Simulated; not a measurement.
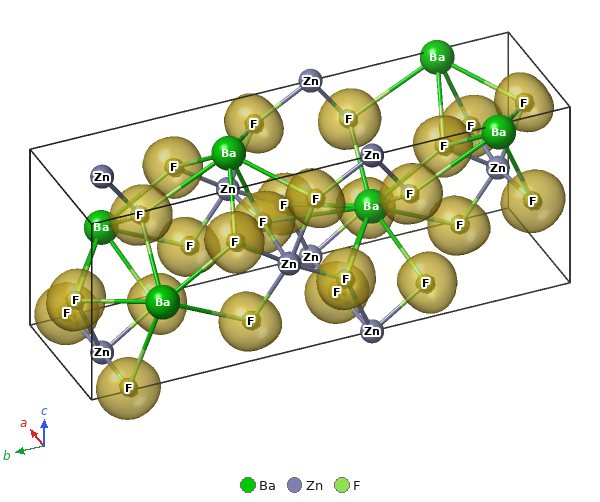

Figure. BaZnF$_{4}$. Isosurface of the electron localisation function at 0.65 (yellow), seen at an oblique angle. Only the valence region is drawn (cores and ρ < 0.01 e/Å³ removed). Sticks mark near contacts.

Space group Cmc2₁; a structure from a database of computed crystals, not necessarily the ambient phase; started from the database structure prototype, which need not be the ambient phase.

Computed with DFT, PBEsol, plane waves, PAW.

Where are the electrons localised?

At this value the surface marks out 16 regions wrapped around F (the valence shell of each), counted in one cell of 24 atoms. Regions shared between cells count once. Profiles from the grid: Zn–F (1.97 Å): the ELF peaks at about 0.80 in the valence shell of F, 0.6 Å from its nucleus, and is about 0.15 at the midpoint: no localised pair shows between them. Ba–F (2.62 Å): the ELF is about 0.20 at the midpoint and 0.10 at its lowest between the atoms (a largely ionic contact).

Cost: the PBEsol relaxation behind this (12 atoms in its input) took 26 s on one NVIDIA H100 GPU, with 2 threads of AMD EPYC 7R13 (Zen 3). The host was shared, and the program was a development build.
